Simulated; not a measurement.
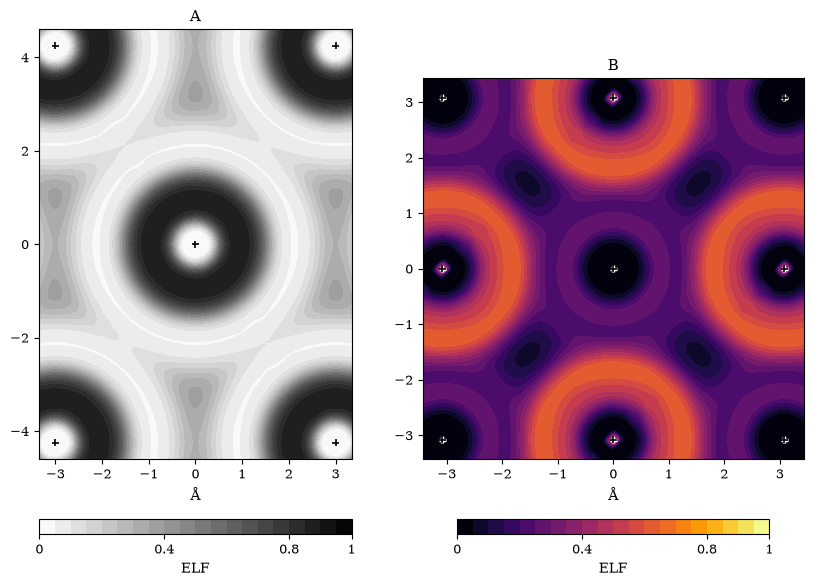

The ELF of 2 systems, each on a plane through atoms (crosses mark nuclei in the plane).

Method: DFT PBEsol, scalar-relativistic, plane waves, PAW.

System 1: InTe, the (001) plane of the conventional cell. Space group Fm-3m; computed without spin polarisation.

```yaml
crystal:
  lattice:
    - [6.15637, 0.00000, 0.00000]
    - [0.00000, 6.15637, 0.00000]
    - [0.00000, 0.00000, 6.15637]
  atoms:
    - { symbol: In, position: [0.00000, 0.00000, 0.00000] }
    - { symbol: In, position: [0.50000, 0.50000, 0.00000] }
    - { symbol: In, position: [0.50000, 0.00000, 0.50000] }
    - { symbol: In, position: [0.00000, 0.50000, 0.50000] }
    - { symbol: Te, position: [0.50000, 0.00000, 0.00000] }
    - { symbol: Te, position: [0.00000, 0.50000, 0.00000] }
    - { symbol: Te, position: [0.00000, 0.00000, 0.50000] }
    - { symbol: Te, position: [0.50000, 0.50000, 0.50000] }
```

System 2: Cs, the (011̄) plane of the conventional cell. Space group Im-3m; computed without spin polarisation.

```yaml
crystal:
  lattice:
    - [6.01034, 0.00000, 0.00000]
    - [0.00000, 6.01034, 0.00000]
    - [0.00000, 0.00000, 6.01034]
  atoms:
    - { symbol: Cs, position: [0.00000, 0.00000, 0.00000] }
    - { symbol: Cs, position: [0.50000, 0.50000, 0.50000] }
```

Question: Which map belongs to which system?

Answer: Panel A is system 2, Cs: the plane holds Cs. Cs–Cs (5.21 Å): the ELF is about 0.10 at the midpoint (no localised pair shows between them). Panel B is system 1, InTe: the plane holds In and Te. In–Te (3.08 Å): the ELF peaks at about 0.65 in the valence shell of Te, 1.3 Å from its nucleus, and drops to about 0.25 between the two atoms.

Cost: of two timed runs behind this (PBEsol cell relaxation), the shorter took 6.7 s of wall time and the longer 14 s, on one thread of Arm Neoverse V1 (where recorded). Launch command: `dft run input.yaml --threads 1 --pin off --max-ram 2560MiB --backend cpu --events-out ev --progress --plain --runs-dir out`. Some hosts were shared, and the program was a development build.
